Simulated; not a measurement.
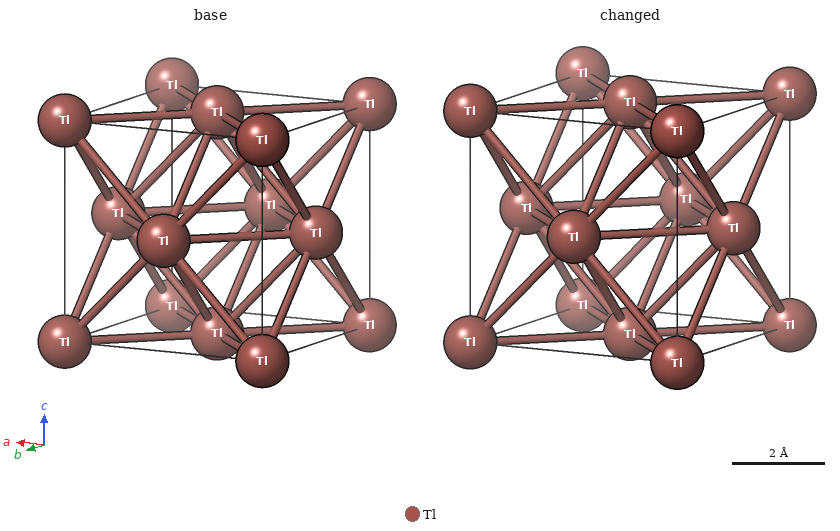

Left: a symmetric starting cell of Tl. Right: the same structure after one change, at the same scale. The picture is a ball-and-stick view of the conventional cell (4 times the calculation's cell), seen from a free direction. Lengths and directions refer to the drawn axes.

Computed with DFT LDA, scalar-relativistic, plane waves, PAW. (plane-wave cutoff 420 eV; k-point mesh 14 × 14 × 14; occupations gaussian; smearing width 0.1 eV; no spin polarisation)

What distinguishes the right structure from the left one?

All lengths are scaled by +4.7 % (volume +14.9 %), the atoms keeping their fractional coordinates. No relaxation follows. The starting cell wasn't computed here and needn't be at equilibrium, so the pressure needn't be due to the change alone.

And its effect?

Among the bonded contacts that change: Tl–Tl 3.488 → 3.653 Å. The space group stays Fm-3m (No. 225). The pressure is −5.5 GPa (not all of it need come from the change, since the unchanged cell can be under pressure at this level too). All forces vanish by symmetry.

Run time: the LDA single point behind this took 6.3 s (wall time) on one thread (processor not recorded). The command was `dft run input.yaml --threads 1 --pin off --max-ram 1331MiB --backend cpu --events-out ev --progress --plain --runs-dir out`. The program was a development build.
